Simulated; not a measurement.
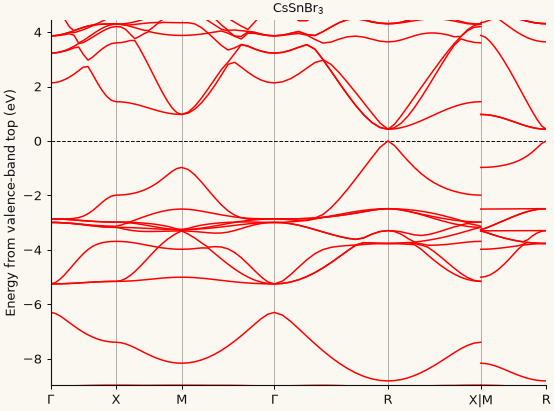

Band structure of cubic perovskite-type CsSnBr₃, space group Pm-3m, 5 atoms in the cell (cubic a = 5.839 Å). Method: PBEsol, built-in PAW, no spin polarisation, no spin-orbit coupling, 5×5×5 k mesh, 420 eV cutoff, Fermi-Dirac smearing of 0.05 eV. Energies are counted from the top of the valence band.

The bands leave a gap. The gap along this path is 0.43 eV and direct: both edges lie at R. The top valence level at R is a single band, not degenerate (spin aside). The top valence band spans 2.9 eV and the lowest conduction band 2.5 eV. The direct gaps are 0.43 eV at R, 3.43 eV at X and 4.99 eV at Γ.

Spin-orbit coupling is left out, which matters for Sn and Br. The PAW data sets were made with another functional. LDA, GGA and most meta-GGA functionals understate gaps. The cell is a database's computed one.

The PBEsol band structure behind this (5 atoms in its input) took 2.5 s (wall time) on 2 threads of AMD EPYC 9R45 (Zen 5), with a peak memory of 0.62 GiB. The host was shared, so the time is rough. The program was a development build.
